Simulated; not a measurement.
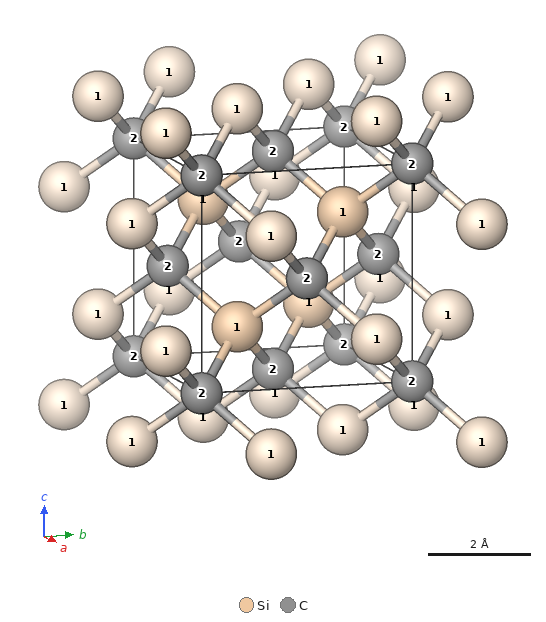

**Figure 1.** The structure as given in the input (ball-and-stick view of the cell 4 times as large as that of the calculation, set on its symmetry axes, seen slightly off an axis; neighbours outside the cell are drawn fainter; atoms are numbered from 1 in the order of the input). An atom can appear more than once, as a periodic image. Near neighbours in the periodic cell (some may lie outside the picture): Si has 4 C at 1.89 Å; C has 4 Si at 1.89 Å.

## Run report: SiC, geometry relaxation

The run: geometry relaxation of SiC (F-43m, 2 atoms in the cell). Method and program: DFT PBEsol, scalar-relativistic, plane waves, PAW, no spin polarisation.

The structure derives from a Materials Project entry. Figures and captions count atoms from 1; the log counts them from 0 in places.

### What the program printed
```
Engine: dft, aarch64-unknown-linux-gnu
Pseudopotentials: kind: paw
Pseudopotential: Si, paw, valence charge 4, recommended cutoff 420 eV (normal), Si.paw
Pseudopotential: C, paw, valence charge 4, recommended cutoff 420 eV (normal), C.paw
Functional definition: PBEsol
  exchange = pbesol_x
  correlation = pbesol_c
Crystal: 2 atoms, lattice volume = 20.635 Å³
Basis set: ecut = 420 eV, 411 PW (Γ), exchange–correlation on 48×48×48 points (8 copies of the dense FFT grid, shifted against one another)
Bands: 8, of which v1, the nominal top of the filled ones, is band 4 counted from 1 (3 counted from 0)
Symmetry: 24 space group operations
Space group: F-43m (ITA 216), of the structure as read, at distance tolerance 2.7e-5 Å
k-points: 47 of 1000 (time reversal used)
Non-local potential: Si, projectors of the file, l = 0: 2, l = 1: 2, l = 2: 2
Non-local potential: C, projectors of the file, l = 0: 2, l = 1: 2, l = 2: 1
PAW form: soft (Blöchl's): semilocal exchange-correlation on the pseudo side does not see the compensation charge
PAW frozen core: Si, regenerated for the run's functional, and the local potential with it (the file was generated under x = pbe(κ = 0.804, μ = 0.2195149727645171), c = pbe(β = 0.06672455060314922))
PAW frozen core: C, regenerated for the run's functional, and the local potential with it (the file was generated under x = pbe(κ = 0.804, μ = 0.2195149727645171), c = pbe(β = 0.06672455060314922))
PAW one-centre angular grid: Si, 110 points (default); XC on 64 Gauss nodes
PAW one-centre angular grid: C, 110 points (default); XC on 64 Gauss nodes
Initial density: superposition of atomic densities (neutral atoms: chi_scale 0, normalization atom), corrected by the library's trained network
Initial wavefunctions: pseudopotential atomic-orbital guess
Functional: x = pbesol(κ = 0.804, μ = 0.12345679012345678), c = pbesol(β = 0.046)
SCF iter   1: F=—  HF=-868.710800 eV  |F-HF|=—  |Δ(HF+E_count)|=         —  Δρ=8.19e-3  dr2=1.67e-2  ethr=1.77e-3  ⟨swp⟩=6.1  Hψ=3158  notcnv=0
preconditioner: auto → none  [insulator: Δε(μ)=1.136 eV  Ē_g=13.972 eV  σ=0.020 eV  W_gap=1.00  n_scr=0 (ndim 8)  ℏωp=23.1 eV  f_vac=0.000  D(μ)=0.00/eV (n_scr^D=0)  ε∞_Penn≈3.7]
SCF iter   2: F=—  HF=-868.706256 eV  |F-HF|=—  |Δ(HF+E_count)|=   4.54e-3  Δρ=2.37e-3  dr2=9.49e-4  ethr=2.09e-4  ⟨swp⟩=2.6  Hψ=1014  notcnv=0
SCF iter   3: F=—  HF=-868.705994 eV  |F-HF|=—  |Δ(HF+E_count)|=   2.62e-4  Δρ=7.34e-4  dr2=7.05e-5  ethr=1.19e-5  ⟨swp⟩=2.6  Hψ=716  notcnv=0
SCF iter   4: F=—  HF=-868.705997 eV  |F-HF|=—  |Δ(HF+E_count)|=   3.61e-6  Δρ=1.03e-4  dr2=9.38e-7  ethr=8.81e-7  ⟨swp⟩=2.0  Hψ=562  notcnv=0
iter 5 did not close the SCF: its close was put off for the readings that it lacked (scf_convergence_deferred on its scf_iter line)
SCF iter   5: F=-868.705998 eV  HF=-868.705998 eV  |F-HF|=3.26e-9  |Δ(HF+E_count)|=   6.52e-7  Δρ=7.05e-6  dr2=7.81e-9  ethr=1.17e-8  ⟨swp⟩=2.1  Hψ=537  notcnv=0
SCF iter   6: F=-868.705998 eV  HF=-868.705998 eV  |F-HF|=1.93e-11  |Δ(HF+E_count)|=   1.39e-9  Δρ=1.86e-6  dr2=4.05e-10  ethr=9.76e-11  ⟨swp⟩=5.0  Hψ=1704  notcnv=0
SCF 1 converged in 6 iterations: F = -868.705998 eV  dr2 = 4.05e-10
  greatest PAW one-centre occupation: 0.643 electrons in one spin orbital (limit 2), on the C atom at site 1 (counted from 0), in its partial waves of l = 0
relax step   1: F+E_penalty+E_count = -868.70599802 eV  Δ(F+E_penalty+E_count) = +0.000e0 eV  max|allowed force component| = 4.996e-16 eV/Å  Δτ_max = 0.0000 Å  P = +0.434 GPa  Ω = 20.635 Å³  (6 SCF iters, dr2 threshold 1.00e-7 eV, accepted)
Crystal: 2 atoms, lattice volume = 20.656 Å³
Initial density: handed on by an earlier stage of this run
Initial wavefunctions: those handed on with the density
iter 1 solved again at ethr=2.17e-7 eV; its pass at ethr=3.10e-3 eV (dr2=1.73e-5 eV) is discarded
SCF iter   1: F=—  HF=-868.706008 eV  |F-HF|=—  |Δ(HF+E_count)|=         —  Δρ=2.59e-4  dr2=1.70e-5  ethr=2.17e-7  ⟨swp⟩=1.0  Hψ=3124  notcnv=0
preconditioner: auto → none  [insulator: Δε(μ)=1.239 eV  Ē_g=13.994 eV  σ=0.020 eV  W_gap=1.00  n_scr=0 (ndim 8)  ℏωp=23.1 eV  f_vac=0.000  D(μ)=0.00/eV (n_scr^D=0)  ε∞_Penn≈3.7]
SCF iter   2: F=—  HF=-868.706001 eV  |F-HF|=—  |Δ(HF+E_count)|=   6.72e-6  Δρ=6.60e-5  dr2=7.78e-7  ethr=2.13e-7  ⟨swp⟩=2.5  Hψ=543  notcnv=0
SCF iter   3: F=-868.706001 eV  HF=-868.706001 eV  |F-HF|=2.00e-8  |Δ(HF+E_count)|=   2.48e-7  Δρ=1.84e-5  dr2=6.28e-8  ethr=2.50e-9  ⟨swp⟩=9.1  Hψ=2612  notcnv=0
SCF 2 converged in 3 iterations: F = -868.706001 eV  dr2 = 6.28e-8
relax step   2: F+E_penalty+E_count = -868.70600086 eV  Δ(F+E_penalty+E_count) = -2.843e-6 eV  max|allowed force component| = 1.897e-16 eV/Å  Δτ_max = 0.0000 Å  P = +0.203 GPa  Ω = 20.656 Å³  energy of the carried Pulay correction = -3.931e-5 eV  (3 SCF iters, dr2 threshold 2.00e-7 eV, accepted)
Crystal: 2 atoms, lattice volume = 20.675 Å³
iter 1 solved again at ethr=1.77e-7 eV; its pass at ethr=3.10e-3 eV (dr2=1.42e-5 eV) is discarded
SCF iter   1: F=—  HF=-868.705984 eV  |F-HF|=—  |Δ(HF+E_count)|=         —  Δρ=2.31e-4  dr2=1.39e-5  ethr=1.77e-7  ⟨swp⟩=1.0  Hψ=3124  notcnv=0
preconditioner: auto → none  [insulator: Δε(μ)=1.240 eV  Ē_g=13.986 eV  σ=0.020 eV  W_gap=1.00  n_scr=0 (ndim 8)  ℏωp=23.1 eV  f_vac=0.000  D(μ)=0.00/eV (n_scr^D=0)  ε∞_Penn≈3.7]
SCF iter   2: F=—  HF=-868.705978 eV  |F-HF|=—  |Δ(HF+E_count)|=   5.79e-6  Δρ=6.41e-5  dr2=6.92e-7  ethr=1.74e-7  ⟨swp⟩=2.5  Hψ=548  notcnv=0
SCF iter   3: F=-868.705978 eV  HF=-868.705978 eV  |F-HF|=2.03e-8  |Δ(HF+E_count)|=   2.11e-7  Δρ=2.02e-5  dr2=7.41e-8  ethr=1.29e-9  ⟨swp⟩=8.9  Hψ=2584  notcnv=0
SCF 3 converged in 3 iterations: F = -868.705978 eV  dr2 = 7.41e-8
relax step   3: F+E_penalty+E_count = -868.70597808 eV  Δ(F+E_penalty+E_count) = +2.278e-5 eV  max|allowed force component| = 1.850e-16 eV/Å  Δτ_max = 0.0000 Å  P = -0.000 GPa  Ω = 20.675 Å³  energy of the carried Pulay correction = -7.376e-5 eV  (3 SCF iters, dr2 threshold 1.03e-7 eV, accepted)
Initial wavefunctions: pseudopotential atomic-orbital guess (no wavefunctions were taken with the density)
iter 1 solved again at ethr=1.12e-7 eV; its pass at ethr=3.10e-3 eV (dr2=8.95e-6 eV) is discarded
SCF iter   1: F=—  HF=-868.706065 eV  |F-HF|=—  |Δ(HF+E_count)|=         —  Δρ=2.40e-5  dr2=7.58e-8  ethr=1.12e-7  ⟨swp⟩=3.1  Hψ=4190  notcnv=0
preconditioner: auto → none  [insulator: Δε(μ)=1.243 eV  Ē_g=13.987 eV  σ=0.020 eV  W_gap=1.00  n_scr=0 (ndim 8)  ℏωp=23.1 eV  f_vac=0.000  D(μ)=0.00/eV (n_scr^D=0)  ε∞_Penn≈3.7]
SCF iter   2: F=—  HF=-868.706064 eV  |F-HF|=—  |Δ(HF+E_count)|=   8.71e-7  Δρ=1.13e-5  dr2=1.49e-8  ethr=9.48e-10  ⟨swp⟩=1.3  Hψ=399  notcnv=0
SCF iter   3: F=—  HF=-868.706064 eV  |F-HF|=—  |Δ(HF+E_count)|=   6.99e-9  Δρ=9.05e-7  dr2=1.23e-10  ethr=1.87e-10  ⟨swp⟩=2.0  Hψ=564  notcnv=0
SCF iter   4: F=—  HF=-868.706064 eV  |F-HF|=—  |Δ(HF+E_count)|=  6.43e-11  Δρ=4.82e-7  dr2=4.78e-11  ethr=1.00e-12  ⟨swp⟩=5.9  Hψ=1423  notcnv=0
SCF iter   5: F=-868.706064 eV  HF=-868.706064 eV  |F-HF|=2.27e-13  |Δ(HF+E_count)|=  1.21e-11  Δρ=6.07e-8  dr2=2.99e-13  ethr=1.00e-12  ⟨swp⟩=5.0  Hψ=1313  notcnv=0
SCF 4 converged in 5 iterations: F = -868.706064 eV  dr2 = 2.99e-13
relax step   4: F+E_penalty+E_count = -868.70606364 eV  Δ(F+E_penalty+E_count) = -8.556e-5 eV  max|allowed force component| = 1.480e-16 eV/Å  Δτ_max = 0.0000 Å  P = +0.006 GPa  Ω = 20.675 Å³  stress off target by 5.66e-3 GPa  SCF on the basis re-selected at this cell (its energy is not comparable with the rows above)  (5 SCF iters)
```

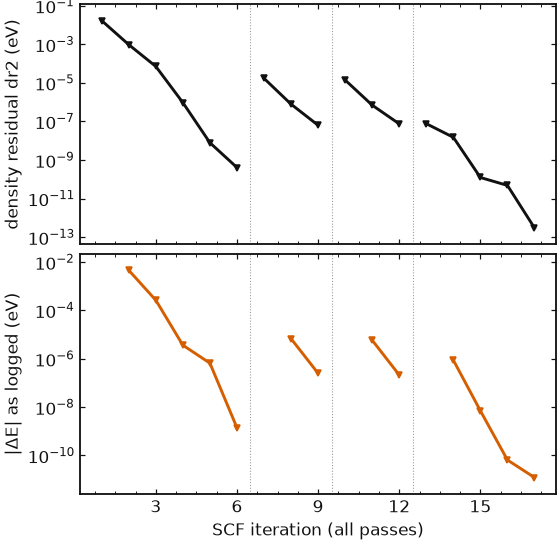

**Figure 2.** Convergence of the self-consistent field: density residual dr2 and size of the energy change against the SCF iteration. The dotted lines part the SCF passes of the relaxation: geometry steps, rejected trials and re-solves on a re-selected basis. The passes take 6, 3, 3 and 5 iterations.

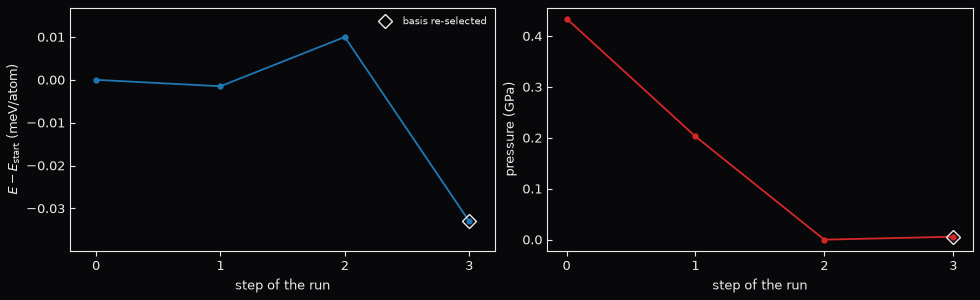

**Figure 3.** Progress of the relaxation, step by step (the first geometry is step 0 here and step 1 in the log). The atoms keep their places relative to the cell (all moves are under 0.005 Å). The volume changes by +0.2 %, with a = b = c 4.354 → 4.357 Å (+0.1 %). The space group stays F-43m (No. 216). The energy rises by next to nothing (0.0 meV per atom) in 2 geometry steps. All forces vanish by symmetry, so only the cell relaxes. Pressure: 0.43 GPa at the start and 0.01 GPa at the end. A last SCF at the same geometry on a re-selected plane-wave basis shifts the energy by next to nothing (0.0 meV per atom).

```
basis re-selected at this cell: Δ(F+E_penalty+E_count) = -8.556e-5 eV, ΔP = +0.006 GPa vs the last step (what re-selecting the basis moved, of the pressure what is left beyond the Pulay correction that the steps carried, after the strain that the cell walked since its last selection, with what the two solves' SCF thresholds leave and, on support functions, any second-order correction that the steps lacked; it is no measure of the basis error at this ecutwfc). This SCF's stress stands 5.66e-3 GPa from its target on what of the cell is left free (relax.cell.stress_tol is 5.00e-2 GPa) and its largest allowed force component is 1.48e-16 eV/Å (relax.f_tol is 5.00e-3 eV/Å): within both
SCF converged after 5 iterations
Free energy (F): -868.706064 eV
Harris-Foulkes:  -868.706064 eV  (|F-HF|=2.27e-13)
Internal energy: -868.706064 eV  (E = F + TS)
E sigma→0 (E₀):  -868.706064 eV
Fermi energy:    10.050241 eV
--- Per-component energies (eV) ---
  E_band       = 28.138205
  E_kinetic    = 135.295518
  E_local      = -103.741473  (includes V_loc(G=0)·N_el)
  E_nonlocal   = 51.991260
  E_hartree    = 31.527432
  E_xc         = -104.623803
  E_vxc        = -109.152977  (∫ρ·V_xc dr)
  E_paw        = -594.345111  (= ΣΔE_a)
  E_vpaw       = -9.309000  (= ΣTr[D̂ρ^β])
  E_aug_tail   = 0.000011  (compensation charges beyond the density's cutoff)
  E_ewald      = -284.862559
  E_core_change = 0.052661  (= ΣΔE_core)
  E_smearing   = -0.000000  (= −TS)
  E_closure    = 0.000000  (closes the sum)
  Σ components = -868.706064   (vs F -868.706064, Δ=0.00e0)
--- Forces (eV/Å), atoms counted from 1 ---
  atom   1  Si    -0.00000000     0.00000000     0.00000000
  atom   2  C      0.00000000    -0.00000000    -0.00000000
  max |Σ_I F_I| component: 1.11e-16 eV/Å
--- Stress (GPa, compression-positive) ---
        0.005664       0.000000       0.000000
        0.000000       0.005664       0.000000
        0.000000       0.000000       0.005664
  P = ⅓ Tr σ = 0.0057 GPa (0.057 kbar)
--- Band table (eV; the first three rows and the last of 47) ---
  k-point 0: bands = ["-5.9989", "9.4288", "9.4288", "9.4288", "15.6057", "16.6772", "16.6772", "16.6772"]
  k-point 1: bands = ["-5.8026", "8.4139", "9.2940", "9.2940", "15.8618", "16.9212", "16.9212", "16.9533"]
  k-point 2: bands = ["-5.2222", "6.2831", "8.9851", "8.9851", "15.5680", "17.2781", "17.2781", "18.1440"]
  k-point 46: bands = ["-0.7131", "2.2689", "4.5751", "4.7980", "14.0253", "17.3961", "19.3868", "20.5416"]
--- Relaxed structure (3 steps of the walk, 3 accepted, 1 SCFs on fresh bases) ---
  F+E_penalty+E_count = -868.70606364 eV   max|allowed force component| = 1.480e-16 eV/Å   (the final SCF, on the basis selected at the relaxed cell)
  cell:  # Å, volume = 20.6748 Å³
    - [9.625476230891826e-34, 2.178397394638516, 2.178397394638516]
    - [2.178397394638516, 2.223652201230841e-33, 2.178397394638516]
    - [2.178397394638516, 2.178397394638516, 1.2993198683883754e-33]
  atoms:
    - { symbol: Si, position: [0.24999999999999997, 0.24999999999999997, 0.24999999999999997] }
    - { symbol: C, position: [-5.289606791265868e-34, 4.294349764337795e-34, 4.847270334853391e-34] }
```

### Trajectory as extended XYZ (Å, eV, eV/Å), 4 frames, from step=1 to step=4
```
2
Lattice="0.0000 2.1770 2.1770 2.1770 0.0000 2.1770 2.1770 2.1770 0.0000" Properties=species:S:1:pos:R:3:forces:R:3 step=1 energy=-868.70600 pressure_GPa=0.43
Si    1.0885    1.0885    1.0885    0.0000   0.0000   0.0000
C     0.0000    0.0000    0.0000    0.0000   0.0000   0.0000
2
Lattice="0.0000 2.1777 2.1777 2.1777 0.0000 2.1777 2.1777 2.1777 0.0000" Properties=species:S:1:pos:R:3:forces:R:3 step=2 energy=-868.70600 pressure_GPa=0.20
Si    1.0889    1.0889    1.0889    0.0000   0.0000   0.0000
C     0.0000    0.0000    0.0000    0.0000   0.0000   0.0000
2
Lattice="0.0000 2.1784 2.1784 2.1784 0.0000 2.1784 2.1784 2.1784 0.0000" Properties=species:S:1:pos:R:3:forces:R:3 step=3 energy=-868.70598 pressure_GPa=-0.00
Si    1.0892    1.0892    1.0892    0.0000   0.0000   0.0000
C     0.0000    0.0000    0.0000    0.0000   0.0000   0.0000
2
Lattice="0.0000 2.1784 2.1784 2.1784 0.0000 2.1784 2.1784 2.1784 0.0000" Properties=species:S:1:pos:R:3:forces:R:3 step=4 energy=-868.70606 pressure_GPa=0.01
Si    1.0892    1.0892    1.0892    0.0000   0.0000   0.0000
C     0.0000    0.0000    0.0000    0.0000   0.0000   0.0000
```

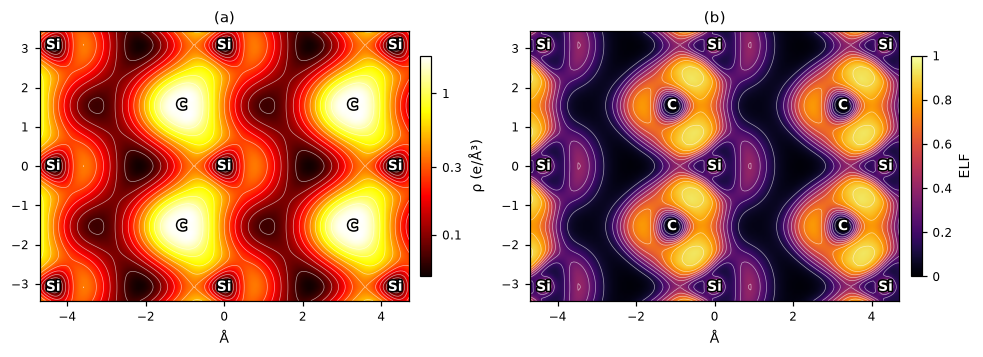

**Figure 4.** (a) valence pseudo-density; (b) ELF on the (110) plane of the conventional cell. Atoms in the plane: Si and C. Si–C (1.89 Å): ρ is about 0.88 e/Å³ halfway; the ELF peaks at about 0.95 between the atoms, which marks localised, shared-pair bonding. Away from the nuclei the density in this plane falls to 0.05 e/Å³ at its lowest. Core electrons are frozen (PAW), so the fields are smoothed inside the atomic spheres.

This output came from the following input.

### Input
```yaml
crystal:
  lattice:
    - [0.0, 2.1769966238, 2.1769966238]
    - [2.1769966238, 0.0, 2.1769966238]
    - [2.1769966238, 2.1769966238, 0.0]
  atoms:
    - { symbol: Si, position: [0.25, 0.25, 0.25] }
    - { symbol: C, position: [0.0, 0.0, 0.0] }
basis:
  ecutwfc: 420
kpoints:
  mp_grid: { grid: [10, 10, 10] }
hamiltonian:
  xc: pbesol
scf:
  occupations: { method: gaussian, width: 0.02 }
output:
  forces: true
  stress: true
  eigenvalues: true
  write_density: true
  write_potential: true
  elf: true
  volumetric_format: npy
relax:
  adjacent_minimum: "off"
  f_tol: 0.005
  max_steps: 80
  cell: { stress_tol: 0.05 }
```

Command:
```bash
dft run input.yaml --threads 8 --pin off --max-ram 16384MiB --backend cpu --events-out ev --progress --plain --runs-dir out
```

### Results in brief

| quantity | value |
| --- | --- |
| outcome | converged |
| space group (tolerance 0.01 Å) | F-43m (216) |
| electrons treated | 8 |
| free energy | −868.7061 eV |
| Fermi energy | 10.050 eV |
| gap on the k-point mesh | 1.24 eV |
| pressure | 0.01 GPa |
| final volume | 20.67 Å³ |
| largest force (length of the vector) at the end | under 0.001 eV/Å |
| final cell | a = 3.081 Å, b = 3.081 Å, c = 3.081 Å, α = 60.00°, β = 60.00°, γ = 60.00° |
| hardware | 8 threads of Arm Neoverse N1, 24 GiB of memory available, shared host |
| wall time | 1.7 s (CPU time 9.4 s) |
| peak memory | 0.31 GiB |
